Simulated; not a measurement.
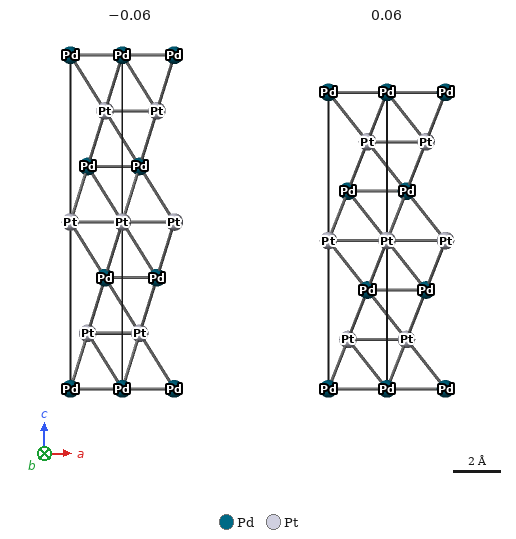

Solid PdPt (set up in R-3m), under biaxial strain in the a–b plane (c relaxed, atoms fixed by symmetry), with energies (extrapolated to zero smearing) counted from the relaxed crystal, which is the row at zero. The picture shows the first and the last member. A ball-and-stick model of the cell of the calculation, repeated 2 × 1 × 1 with one cell outlined, seen along the b axis.

Computed with an electronic-structure code: DFT PBEsol, scalar-relativistic, plane waves, PAW. (plane-wave cutoff 420 eV; k-point mesh 15 × 15 × 4; occupations gaussian; smearing width 0.1 eV; no spin polarisation; force threshold 0.008 eV/Å)

```csv
strain,energy (meV/atom),a (Å),c (Å)
−0.06,170.17,2.583,14.381
−0.04,65.03,2.638,14.113
−0.02,14.30,2.693,13.832
0.0,0.00,2.748,13.529
0.02,?,?,?
0.04,47.05,2.858,13.022
0.06,96.91,2.913,12.780
```

### One row is withheld. What does the calculation give there?

A parabola through three neighbouring rows (0.0, 0.04, 0.06) gives, with Lagrange weights, (0.3333)(0.00) + (1.0000)(47.05) + (−0.3333)(96.91) = 14.75 meV/atom. The calculation gives 12.58 meV/atom (a = 2.803 Å, c = 13.270 Å). The estimate is 2.17 meV/atom too high. From the first member to the last: Pt–Pt 2.583 → 2.913 Å, Pd–Pd 2.583 → 2.913 Å, Pd–Pt 2.823 → 2.714 Å.

The whole series:

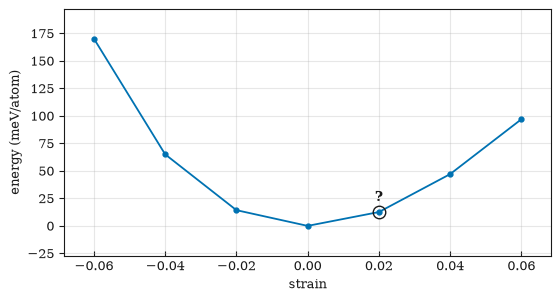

Wall-clock times with 6 atoms in the input, where recorded: PBEsol single point, 23 s; PBEsol cell relaxation (6 runs), 88 s to 1.7 min each. They ran on one thread (processor not recorded). This isn't a like-for-like benchmark. The program was a development build.
